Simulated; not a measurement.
A series of calculations on CdS

## 1. A change

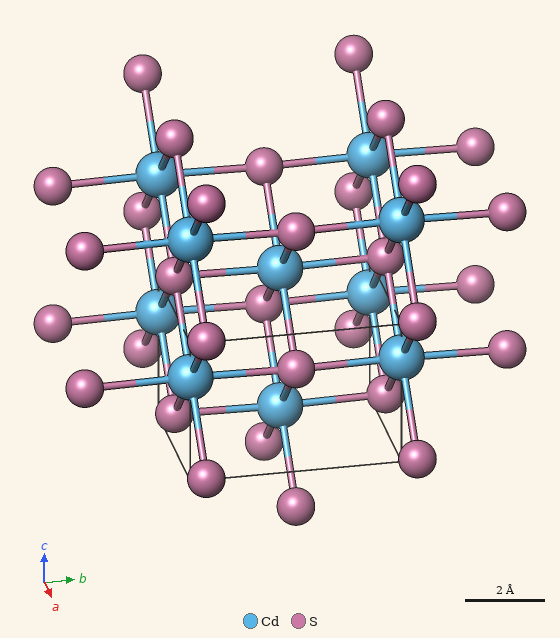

The starting point is a symmetric starting cell of CdS. Style: ball-and-stick. Shown: the cell of the calculation, repeated 1 × 1 × 2 with one cell outlined, from a free direction.

Theory: DFT PBE, scalar-relativistic, plane waves, PAW. (plane-wave cutoff 420 eV; k-point mesh 10 × 8 × 10; occupations gaussian; smearing width 0.05 eV; no spin polarisation)

The variant: The cell is strained by −1.4 % along a, −1.6 % along c, none along the third axis (volume −2.9 %) and atoms are displaced by up to 0.21 Å (root mean square over those that move 0.15 Å) relative to the cell. No relaxation follows. The starting cell wasn't computed here and needn't be at equilibrium, so the pressure needn't be due to the change alone.

What does the calculation give for the changed structure?

The pressure is 3.5 GPa (not all of it need come from the change, since the unchanged cell can be under pressure at this level too). The principal stresses (compression positive) are 5.5 GPa along a, 3.5 GPa along c, 1.4 GPa along b. The largest forces, 1 eV/Å, act on 2 S atoms of the calculation's cell. The forces mostly point back along the displacements (cosine −0.95). Some distances before and after: Cd–S 2.756 → 2.554 to 2.887 Å. The space group stays Pmmn (No. 59).

Drawn alike, the variant:

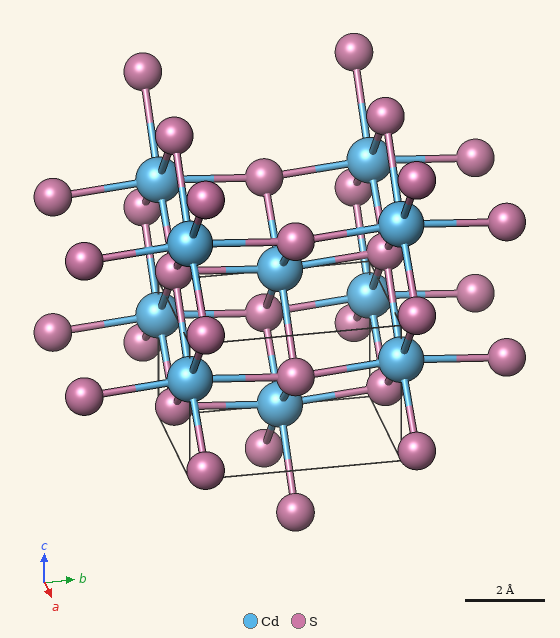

## 2. A change

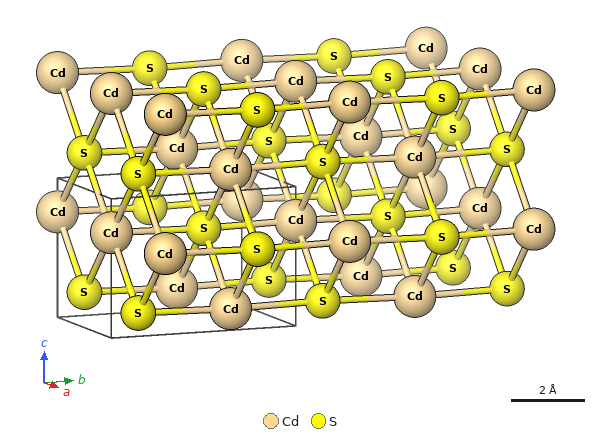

The starting point is a symmetric starting cell of CdS. The picture is a ball-and-stick view of the cell of the calculation, repeated 2 × 2 × 2 with one cell outlined, seen slightly off an axis.

All numbers below come from DFT PBE, scalar-relativistic, plane waves, PAW. Set-up: plane-wave cutoff 420 eV; k-point mesh 10 × 8 × 10; occupations gaussian; smearing width 0.05 eV; no spin polarisation.

Now this is done to it. The cell is strained by +2.1 % along b, +0.8 % along a, +0.4 % along c (volume +3.3 %) and atoms are displaced by 0.03 Å relative to the cell. No relaxation follows. The starting cell wasn't computed here and needn't be at equilibrium, so the pressure needn't be due to the change alone.

**What does the calculation give for the changed structure?**

The pressure is −2.6 GPa (not all of it need come from the change, since the unchanged cell can be under pressure at this level too). The principal stresses (compression positive) are −2.2 GPa along c, −2.4 GPa along a, −3.2 GPa along b. The largest forces, 0.099 eV/Å, act on 2 Cd atoms of the calculation's cell. The forces point straight back along the displacements (cosine −1.00). Near-neighbour distances before and after: Cd–S 2.756 → 2.726 to 2.821 Å. The space group stays Pmmn (No. 59).

Drawn alike, the variant:

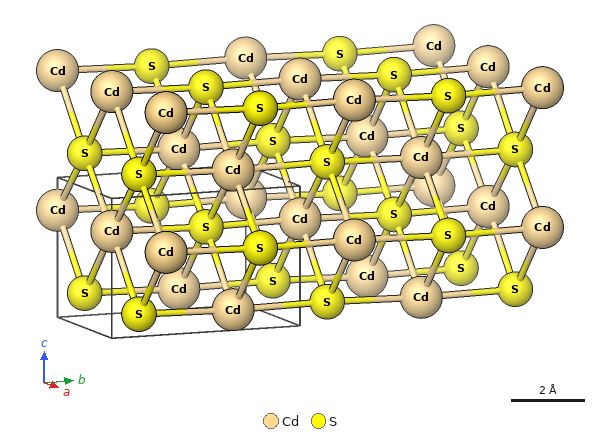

## 3. Distortion

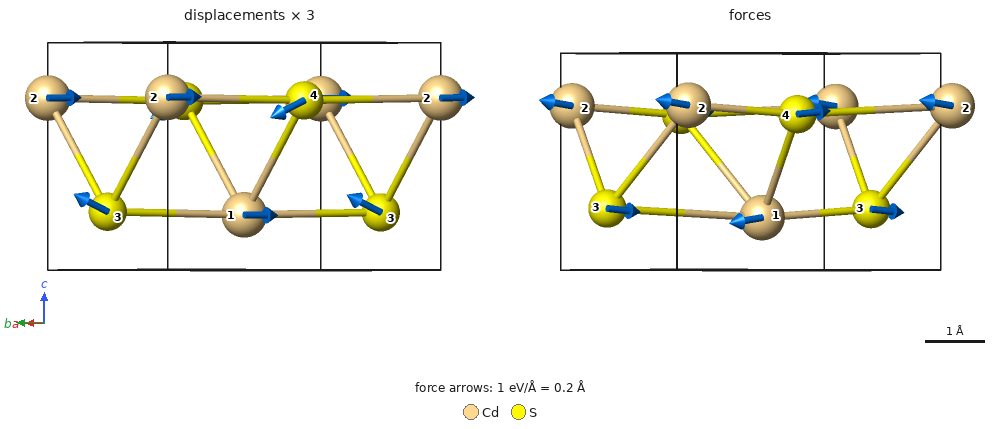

Left: a symmetric starting cell of CdS, with blue arrows for the displacements applied to it (without the part that the change of the cell carries along). Right: the displaced structure with the computed forces. Besides, the cell is strained by −3.0 % along a, −3.4 % along b, −4.7 % along c (volume −10.6 %). Style: ball-and-stick. Shown: the cell of the calculation, from a free direction.

Theory: DFT PBE, scalar-relativistic, plane waves, PAW. Settings: plane-wave cutoff 420 eV; k-point mesh 10 × 8 × 10; occupations gaussian; smearing width 0.05 eV; no spin polarisation.

How do the forces relate to the distortion?

Atoms are displaced by up to 0.25 Å (root mean square over those that move 0.24 Å) relative to the cell: Cd1 0.23 Å along −b, S3 0.25 Å along [0 2 1]. No relaxation follows. The starting cell wasn't computed here and needn't be at equilibrium, so the pressure needn't be due to the change alone. The pressure is 18.8 GPa (not all of it need come from the change, since the unchanged cell can be under pressure at this level too). The principal stresses (compression positive) are 40.4 GPa along b, 8.5 GPa along c, 7.6 GPa along a. The largest forces, 3.4 eV/Å, act on Cd1, Cd2, S3 and S4; on Cd2 it points along [0 3 1]. The forces mostly point back along the displacements (cosine −0.97). Some distances before and after: Cd–S 2.756 → 2.206 to 3.126 Å. The space group (tolerance 0.01 Å) goes from Pmmn (No. 59) to Pmn2_1 (No. 31).

## 4. Distortion

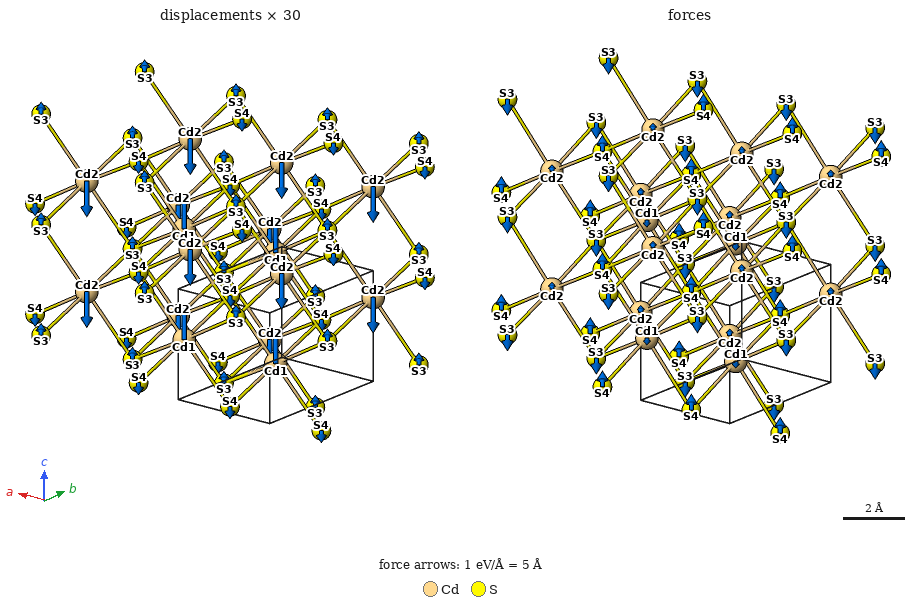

Left: a symmetric starting cell of CdS, with blue arrows for the displacements applied to it (without the part that the change of the cell carries along). Right: the displaced structure with the computed forces. Besides, the cell is strained by +6.4 % along c, −2.3 % along b, −2.8 % along a (volume +1.0 %). The picture is a ball-and-stick view of the cell of the calculation, repeated 2 × 1 × 2 with one cell outlined, seen from a free direction.

Computed with DFT PBE, scalar-relativistic, plane waves, PAW. Set-up: plane-wave cutoff 420 eV; k-point mesh 10 × 8 × 10; occupations gaussian; smearing width 0.05 eV; no spin polarisation.

> Describe the distortion and the response.

Atoms are displaced by up to 0.04 Å (root mean square over those that move 0.03 Å) relative to the cell: Cd2 0.04 Å along −c, S3 0.01 Å along +c. No relaxation follows. The starting cell wasn't computed here and needn't be at equilibrium, so the pressure needn't be due to the change alone. The pressure is −1.1 GPa (not all of it need come from the change, since the unchanged cell can be under pressure at this level too). The principal stresses (compression positive) are 0.9 GPa along a, 0.3 GPa along b, −4.6 GPa along c. The largest forces, 0.12 eV/Å, act on S3 and S4; on S3 it points along −c. The forces point partly back along the displacements (cosine −0.68). Among the bonded contacts that change: Cd–S 2.756 → 2.691 to 2.847 Å. The space group stays Pmmn (No. 59).

Cost: 4 timed runs behind this (PBE single point; inputs of 4 atoms) needed 24 to 45 s of wall time each, on one thread (processor not recorded). Launch command: `dft run input.yaml --threads 1 --pin off --max-ram 1331MiB --backend cpu --events-out ev --progress --plain --runs-dir out`. The program was a development build.
